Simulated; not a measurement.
## Two runs on EuHf5Si6O24

System: EuHf5Si6O24 (defect cell, 36 atoms in the cell, total charge −2).
Method of the first run: DFT PBE+U, scalar-relativistic, plane waves, PAW, Ueff = 6 eV on Eu f, spin-polarised.

The structure derives from a Materials Project entry. Text and figures count atoms from 1; the logs count them from 0 in places.

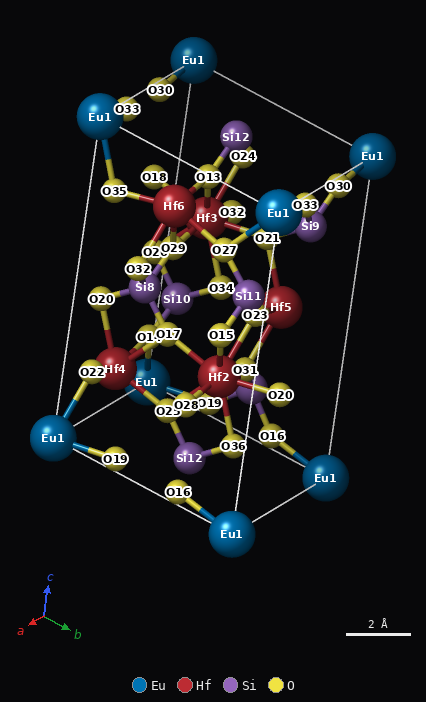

Figure 1. The starting structure (ball-and-stick view of the cell of the calculation, seen slightly off an axis; atoms are numbered from 1 in the order of the input). An atom can appear more than once, as a periodic image.

**Input file, the first run**
```yaml
crystal:
  lattice:
    - [0.0, -6.6449050372, 0.0]
    - [6.6449050372, 0.0, 0.0]
    - [-3.3224525186, 3.3224525186, 9.0224219439]
  atoms:
    - { symbol: Eu, position: [1.6178e-06, 1.01397e-05, 1.9197e-06], spin: 7.0 }
    - { symbol: Hf, position: [0.6661207192, 0.6661267303, 0.3322446447] }
    - { symbol: Hf, position: [0.3338783027, 0.3338685261, 0.6677551184] }
    - { symbol: Hf, position: [0.5846638973, 0.084671389, 0.1693286697] }
    - { symbol: Hf, position: [0.2499980606, 0.7499907514, 0.4999995965] }
    - { symbol: Hf, position: [0.915336882, 0.41533122, 0.8306712497] }
    - { symbol: Si, position: [0.0848200402, 0.5848284323, 0.1696422194] }
    - { symbol: Si, position: [0.7500008182, 0.2500022116, 0.500000267] }
    - { symbol: Si, position: [0.4151794609, 0.9151740799, 0.8303572101] }
    - { symbol: Si, position: [0.1696113509, 0.169605047, 0.3392233513] }
    - { symbol: Si, position: [0.8303870746, 0.8303843294, 0.6607763767] }
    - { symbol: Si, position: [0.5000012902, 0.5000058811, 1.028e-07] }
    - { symbol: O, position: [0.6230216691, 0.4392848236, 0.87865575] }
    - { symbol: O, position: [0.3053924527, 0.111885022, 0.2272277404] }
    - { symbol: O, position: [0.9565819188, 0.7718178783, 0.542389697] }
    - { symbol: O, position: [0.0207742242, 0.6956533855, 0.0440752869] }
    - { symbol: O, position: [0.6903270253, 0.3765113519, 0.3811956824] }
    - { symbol: O, position: [0.35623205, 0.0399036739, 0.7115054626] }
    - { symbol: O, position: [0.0233033823, 0.3484351777, 0.0440812459] }
    - { symbol: O, position: [0.690866526, 0.004691944, 0.3811915515] }
    - { symbol: O, position: [0.3552790478, 0.6715869315, 0.7115101385] }
    - { symbol: O, position: [0.9218346937, 0.1153351802, 0.2272272735] }
    - { symbol: O, position: [0.5858048803, 0.7705598872, 0.5423904077] }
    - { symbol: O, position: [0.255636635, 0.4393823074, 0.8786557486] }
    - { symbol: O, position: [0.5607224526, 0.376986409, 0.1213446267] }
    - { symbol: O, position: [0.2281741873, 0.0434060786, 0.4576079439] }
    - { symbol: O, position: [0.8881121632, 0.6946064828, 0.7727747519] }
    - { symbol: O, position: [0.9600842023, 0.6437797143, 0.2884912045] }
    - { symbol: O, position: [0.6234953448, 0.3096719016, 0.618806803] }
    - { symbol: O, position: [0.3043503932, 0.9792236723, 0.9559208848] }
    - { symbol: O, position: [0.3284039765, 0.6447350784, 0.2884919968] }
    - { symbol: O, position: [0.9953131827, 0.3091299322, 0.6188061938] }
    - { symbol: O, position: [0.6515717123, 0.9766972586, 0.9559218169] }
    - { symbol: O, position: [0.2294342711, 0.4141852048, 0.457611897] }
    - { symbol: O, position: [0.8846596167, 0.0781606904, 0.77277101] }
    - { symbol: O, position: [0.5606244773, 0.7443712762, 0.1213441599] }
  host:
    lattice:
      - [-3.3224525186, 3.3224525186, 3.0074739813]
      - [3.3224525186, -3.3224525186, 3.0074739813]
      - [3.3224525186, 3.3224525186, -3.0074739813]
    atoms:
      - { symbol: Hf, position: [0.0, 0.0, 0.0] }
      - { symbol: Hf, position: [0.75, 0.25, 0.5] }
      - { symbol: Si, position: [0.25, 0.75, 0.5] }
      - { symbol: Si, position: [0.5, 0.5, 0.0] }
      - { symbol: O, position: [0.1347298303, 0.3189388947, 0.8157909356] }
      - { symbol: O, position: [0.0689388947, 0.7531479591, 0.6842090644] }
      - { symbol: O, position: [0.0689388947, 0.3847298303, 0.3157909356] }
      - { symbol: O, position: [0.5031479591, 0.3189388947, 0.1842090644] }
      - { symbol: O, position: [0.6810611053, 0.4968520409, 0.8157909356] }
      - { symbol: O, position: [0.6152701697, 0.9310611053, 0.6842090644] }
      - { symbol: O, position: [0.2468520409, 0.9310611053, 0.3157909356] }
      - { symbol: O, position: [0.6810611053, 0.8652701697, 0.1842090644] }
total_charge: -2
basis:
  ecutwfc: 420
  xc_grid: 2
kpoints:
  mp_grid: { grid: [2, 2, 2], shift: [0.0, 0.0, 0.0] }
hamiltonian:
  xc: pbe
  hubbard: { sites: [{ species: Eu, l: f, u_eff: 6.0 }] }
scf:
  occupations: { method: gaussian, width: 0.02 }
  lower_state_search: "off"
output:
  forces: true
  stress: false
  eigenvalues: true
  populations: true
  hubbard: { sites: [{ species: Eu, l: f }] }
  charged_corrections:
    defect_position: [0.0, 0.0, 0.0]
    epsilon: [[12.6894, 0.0, 0.0], [0.0, 12.6894, 0.0], [0.0, 0.0, 12.4844]]
  write_density: true
  write_potential: true
  elf: true
  volumetric_format: npy
magnetization:
  spin_polarized: true
relax:
  adjacent_minimum: "off"
  f_tol: 0.03
  max_steps: 40
```

Launched with:
```bash
dft run input.yaml --threads 8 --pin off --max-ram 16384MiB --backend cpu --events-out ev --progress --plain --runs-dir out
```

Hardware: 8 threads of Arm Neoverse N1, 24 GiB of memory available, shared host.

**Output, shortened to warnings, some set-up lines, iterations and results (the first run)**
```
Warning: at least one further symmetry operation maps every atom of the structure, as the run holds it, onto an atom to within 1.40e-5 (fractional), and is not used: to satisfy it, and what else the atoms miss by up to 2.00e-5, twice crystal.symmetry.tolerance (1.0e-5), an atom would have to move by the tolerance or more, and atoms are only ever moved by less. The run uses 1 unitary operations. …
Basis set: ecut = 420 eV, 7671 PW (Γ), exchange–correlation on 90×90×144 points (8 copies of the dense FFT grid, shifted against one another)
Symmetry: 1 space group operations
k-points: 8
Initial density: superposition of atomic densities (chi_scale 0.1, normalization cell, long waves kept (reshape's long-wave potential 0.92 eV rms))
[...]
SCF iter   1: F=—  HF=-104870.539327 eV  |F-HF|=—  |Δ(HF+E_count)|=         —  Δρ=2.36e-1 (↑2.36e-1 ↓1.03e-1)  dr2=7.30e2  dr2_m=2.38e1  M=0.045 μB ∫|m|=0.558 μB  β_m=0.30  …
SCF iter   2: F=—  HF=-104915.415034 eV  |F-HF|=—  |Δ(HF+E_count)|=    4.49e1  Δρ=2.96e-1 (↑1.91e-1 ↓2.96e-1)  dr2=9.09e2  dr2_m=1.28e1  M=1.000 μB ∫|m|=1.150 μB  β_m=0.30  …
SCF iter   3: F=—  HF=-104829.738988 eV  |F-HF|=—  |Δ(HF+E_count)|=    8.57e1  Δρ=1.19e-1 (↑8.81e-2 ↓1.19e-1)  dr2=3.20e1  dr2_m=3.51e1  M=5.773 μB ∫|m|=5.928 μB  β_m=1.00  …
SCF iter   4: F=—  HF=-104820.180819 eV  |F-HF|=—  |Δ(HF+E_count)|=    9.56e0  Δρ=5.54e-2 (↑5.54e-2 ↓3.07e-2)  dr2=8.84e0  dr2_m=5.32e0  M=7.000 μB ∫|m|=7.141 μB  β_m=1.00  …
SCF iter   5: F=—  HF=-104820.909497 eV  |F-HF|=—  |Δ(HF+E_count)|=   7.29e-1  Δρ=1.99e-2 (↑1.99e-2 ↓1.10e-2)  dr2=2.34e0  dr2_m=2.55e-1  M=7.000 μB ∫|m|=7.143 μB  β_m=0.30  …
[... 35 lines ...]
SCF iter   5: F=—  HF=-104831.841175 eV  |F-HF|=—  |Δ(HF+E_count)|=   8.01e-8  Δρ=9.16e-6 (↑9.16e-6 ↓8.78e-6)  dr2=1.46e-6  dr2_m=8.72e-9  M=7.000 μB ∫|m|=7.107 μB  β_m=0.66  …
SCF iter   6: F=—  HF=-104831.841175 eV  |F-HF|=—  |Δ(HF+E_count)|=   7.00e-8  Δρ=3.63e-6 (↑3.63e-6 ↓3.28e-6)  dr2=2.00e-7  dr2_m=1.72e-9  M=7.000 μB ∫|m|=7.107 μB  β_m=0.75  …
SCF iter   7: F=-104831.841175 eV  HF=-104831.841175 eV  |F-HF|=4.99e-9  |Δ(HF+E_count)|=   5.17e-8  Δρ=1.29e-6 (↑1.29e-6 ↓1.19e-6)  dr2=2.85e-8  dr2_m=2.66e-10  M=7.000 μB …
SCF 5 converged in 7 iterations: F = -104831.841175 eV  dr2 = 2.85e-8
relax step   5: F+E_penalty+E_count = -104831.84117513 eV  Δ(F+E_penalty+E_count) = -3.006e-3 eV  max|allowed force component| = 2.642e-2 eV/Å  Δτ_max = 0.0066 Å  (7 SCF …
SCF converged after 7 iterations
Magnetization: 7.0000 μB (162.0000 up, 155.0000 down)
Absolute magnetization: 7.1082 μB (∫|ρ↑−ρ↓|, with the PAW one-centre terms)
Spin contamination: 0.0062 ħ² per cell (⟨S²⟩ above its minimum at these occupations)
Per-site moments (μB) at R_I (Å): [(6.542013502332816, 0.9139762131277112), (0.0008402173194060393, 0.8719384660782353), (0.000840218882078217, 0.8719387776553197), (0.0031566814622260722, 0.8661642698390195), (0.0008457160910770848, 0.8765437509586431), (0.0031566748199969223, 0.8661640304201389), …
Free energy (F): -104831.841175 eV
Harris-Foulkes:  -104831.841175 eV  (|F-HF|=4.99e-9)
Internal energy: -104831.841175 eV  (E = F + TS)
E sigma→0 (E₀):  -104831.841175 eV
Fermi energy:    14.089002 eV
--- Per-component energies (eV) ---
  E_band       = -576.735099
  E_kinetic    = 7028.267413
  E_local      = -44246.990665  (includes V_loc(G=0)·N_el)
  E_nonlocal   = -4432.253341
  E_hartree    = 19603.042011
  E_xc         = -3817.953817
  E_vxc        = -4125.618909  (∫ρ·V_xc dr)
  E_hubbard    = 0.285095  (on-site DFT+U / exact-exchange correction)
  E_vhub       = -20.387036  (the Hubbard potential's part of the band-sum identity)
  E_paw        = -47911.548536  (= ΣΔE_a)
  E_vpaw       = 6014.104063  (= ΣTr[D̂ρ^β])
  E_aug_tail   = 0.060403  (compensation charges beyond the density's cutoff)
[...]
```

For the second run the input was changed thus:
```diff
-    - { symbol: Eu, position: [1.6178e-06, 1.01397e-05, 1.9197e-06], spin: 7.0 }
+    - { symbol: Eu, position: [1.6178e-06, 1.01397e-05, 1.9197e-06], spin: 6.0 }
-total_charge: -2
+total_charge: -1
+checkpoint:
+  read: start.run
+  write: ck
+  compress: false
+  write_wavefunctions: false
+  write_every: 100000
```

Predict how the results change.

The total energies belong to different systems, so their difference says nothing on which is more stable or more accurate. The gap on the mesh goes from 1.00 to 2.96 eV. The net moment of the cell goes from 7.00 to 6.00 μB. The largest force goes from 0.027 to 0.001 eV/Å. A charged cell is computed with a uniform neutralising background, so its energy and pressure depend on the cell and aren't those of a real crystal.

**Output, shortened to warnings, some set-up lines, iterations and results (the second run)**
```
Warning: at least one further symmetry operation maps every atom of the structure, as the run holds it, onto an atom to within 1.40e-5 (fractional), and is not used: to satisfy it, and what else the atoms miss by up to 2.00e-5, twice crystal.symmetry.tolerance (1.0e-5), an atom would have to move by the tolerance or more, and atoms are only ever moved by less. The run uses 1 unitary operations. …
Basis set: ecut = 420 eV, 7671 PW (Γ), exchange–correlation on 90×90×144 points (8 copies of the dense FFT grid, shifted against one another)
Symmetry: 1 space group operations
k-points: 8
Initial density: read from a saved state, or passed on in memory by an earlier SCF of this step, an earlier step, the calling program or the single point that the run made first
[...]
SCF iter   1: F=—  HF=-104845.048015 eV  |F-HF|=—  |Δ(HF+E_count)|=         —  Δρ=3.37e-3 (↑3.36e-3 ↓3.37e-3)  dr2=1.07e-1  dr2_m=1.61e-4  M=6.000 μB ∫|m|=6.123 μB  β_m=0.30  …
SCF iter   2: F=—  HF=-104845.028069 eV  |F-HF|=—  |Δ(HF+E_count)|=   1.99e-2  Δρ=2.05e-3 (↑2.05e-3 ↓2.05e-3)  dr2=2.98e-2  dr2_m=8.54e-5  M=6.000 μB ∫|m|=6.121 μB  β_m=0.46  …
SCF iter   3: F=—  HF=-104845.023019 eV  |F-HF|=—  |Δ(HF+E_count)|=   5.05e-3  Δρ=7.56e-4 (↑7.56e-4 ↓7.52e-4)  dr2=3.04e-3  dr2_m=1.80e-5  M=6.000 μB ∫|m|=6.119 μB  β_m=0.62  …
SCF iter   4: F=—  HF=-104845.023236 eV  |F-HF|=—  |Δ(HF+E_count)|=   2.17e-4  Δρ=1.22e-4 (↑1.22e-4 ↓1.19e-4)  dr2=1.40e-4  dr2_m=2.16e-6  M=6.000 μB ∫|m|=6.117 μB  β_m=0.58  …
SCF iter   5: F=—  HF=-104845.023238 eV  |F-HF|=—  |Δ(HF+E_count)|=   2.19e-6  Δρ=5.92e-5 (↑5.92e-5 ↓5.35e-5)  dr2=2.89e-5  dr2_m=1.17e-6  M=6.000 μB ∫|m|=6.117 μB  β_m=0.78  …
[... 54 lines ...]
SCF iter   1: F=—  HF=-104845.108575 eV  |F-HF|=—  |Δ(HF+E_count)|=         —  Δρ=9.87e-6 (↑9.73e-6 ↓9.87e-6)  dr2=1.05e-6  dr2_m=3.14e-9  M=6.000 μB ∫|m|=6.115 μB  β_m=0.30  …
SCF iter   2: F=—  HF=-104845.108575 eV  |F-HF|=—  |Δ(HF+E_count)|=   9.21e-8  Δρ=7.22e-6 (↑7.14e-6 ↓7.22e-6)  dr2=5.99e-7  dr2_m=2.25e-9  M=6.000 μB ∫|m|=6.115 μB  β_m=0.65  …
SCF iter   3: F=-104845.108575 eV  HF=-104845.108575 eV  |F-HF|=1.69e-8  |Δ(HF+E_count)|=   6.85e-8  Δρ=1.95e-6 (↑1.95e-6 ↓1.72e-6)  dr2=3.61e-8  dr2_m=9.26e-10  M=6.000 μB …
SCF 9 converged in 3 iterations: F = -104845.108575 eV  dr2 = 3.61e-8
relax step   9: F+E_penalty+E_count = -104845.10857474 eV  Δ(F+E_penalty+E_count) = -1.779e-6 eV  max|allowed force component| = 9.395e-4 eV/Å  Δτ_max = 0.0004 Å  (3 SCF …
SCF converged after 3 iterations
Magnetization: 6.0000 μB (161.0000 up, 155.0000 down)
Absolute magnetization: 6.1160 μB (∫|ρ↑−ρ↓|, with the PAW one-centre terms)
Spin contamination: 0.0083 ħ² per cell (⟨S²⟩ above its minimum at these occupations)
Per-site moments (μB) at R_I (Å): [(5.7921856638990645, 0.9049705710763922), (4.2950771991334317e-5, 0.8773958968627525), (4.296347006373742e-5, 0.8773966778040884), (7.274689170869341e-5, 0.8710614885027411), (4.365715742216415e-5, 0.8772180526850542), (7.339915185883534e-5, 0.8710562056325659), …
Free energy (F): -104845.108575 eV
Harris-Foulkes:  -104845.108575 eV  (|F-HF|=1.69e-8)
Internal energy: -104845.108575 eV  (E = F + TS)
E sigma→0 (E₀):  -104845.108575 eV
Fermi energy:    11.216833 eV
--- Per-component energies (eV) ---
  E_band       = -634.664903
  E_kinetic    = 7020.923744
  E_local      = -44127.191126  (includes V_loc(G=0)·N_el)
  E_nonlocal   = -4489.939167
  E_hartree    = 19522.051801
  E_xc         = -3816.101379
  E_vxc        = -4122.733438  (∫ρ·V_xc dr)
  E_hubbard    = 0.426861  (on-site DFT+U / exact-exchange correction)
  E_vhub       = -17.416897  (the Hubbard potential's part of the band-sum identity)
  E_paw        = -47880.027191  (= ΣΔE_a)
  E_vpaw       = 6057.531283  (= ΣTr[D̂ρ^β])
  E_aug_tail   = 0.060264  (compensation charges beyond the density's cutoff)
[...]
```

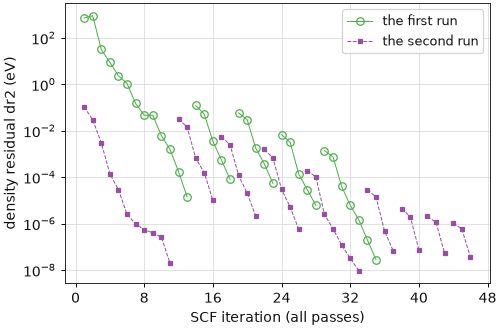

Figure 2. Convergence of the two runs: density residual dr2 against the SCF iteration. A break in a curve parts two SCF passes. The first run takes 35 iterations in all, and the second run takes 46.

**The two runs side by side**

| quantity | the first run | the second run |
| --- | --- | --- |
| outcome | converged | converged |
| free energy per atom (eV) | −2911.9956 | −2912.3641 |
| gap on the mesh (eV) | 1.00 | 2.96 |
| net moment of the cell (μB) | 7.00 | 6.00 |
| absolute moment of the cell (μB) | 7.11 | 6.12 |
| largest force (eV/Å) | 0.027 | 0.001 |
| irreducible k-points | 8 | 8 |
| wall time (shared host) | 2.8 min | 3.8 min |

For both runs: The electronic state found may not be the lowest one. The cell is charged and computed with a neutralising background, so its energy and pressure depend on the cell and aren't those of a real crystal. DFT+U on an f shell has many self-consistent states, and spin–orbit coupling is left out here.
